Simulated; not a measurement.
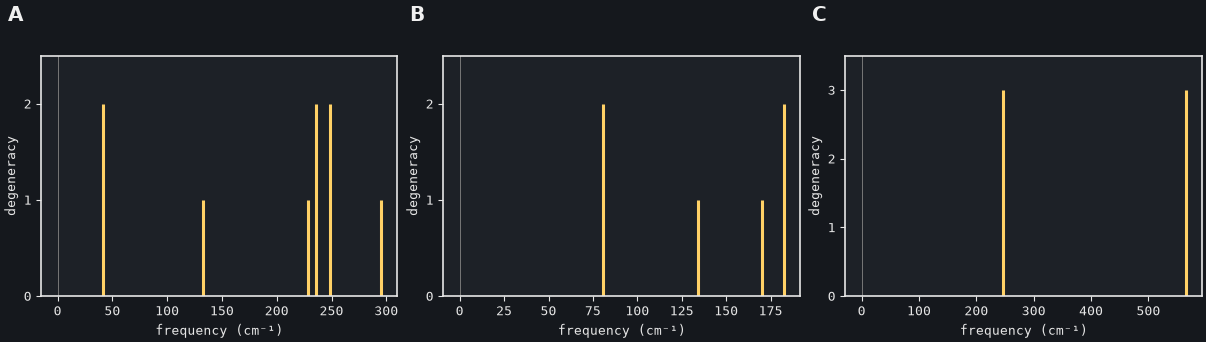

Each panel shows the zone-centre optical phonon frequencies (the three acoustic modes are left out) for one of these solids: CdS, P6_3mc (No. 186), 24.7 Å³/atom; Te₂Pd, P-3m1 (No. 164), 23.9 Å³/atom; ZrO₂, Fm-3m (No. 225), 10.8 Å³/atom.

Computed with an electronic-structure code: harmonic phonon frequencies at the zone centre with atoms at rest in the given cell, without the long-range term of polar modes, the three translations left out, imaginary frequencies are negative; plane waves with PAW datasets, Γ-centred k mesh. Level: PBEsol, no spin polarisation.

> Match the panels to the solids.

A is CdS (modes from 41.8 to 295.3 cm⁻¹); B is Te₂Pd (modes from 80.4 to 182.6 cm⁻¹); C is ZrO₂ (modes from 246.3 to 565.7 cm⁻¹).

For CdS, limits of the calculation: response not fully shown to be converged on the k mesh.

For Te₂Pd, limits of the calculation: metal sensitive to the k mesh.

Time and hardware: 3 timed runs behind this (PBEsol phonon) took 4.9 to 29 min of wall time each, on one thread of Arm Neoverse V1 or Arm Neoverse V2. The hosts were shared, so the times are rough. The program was a development build.
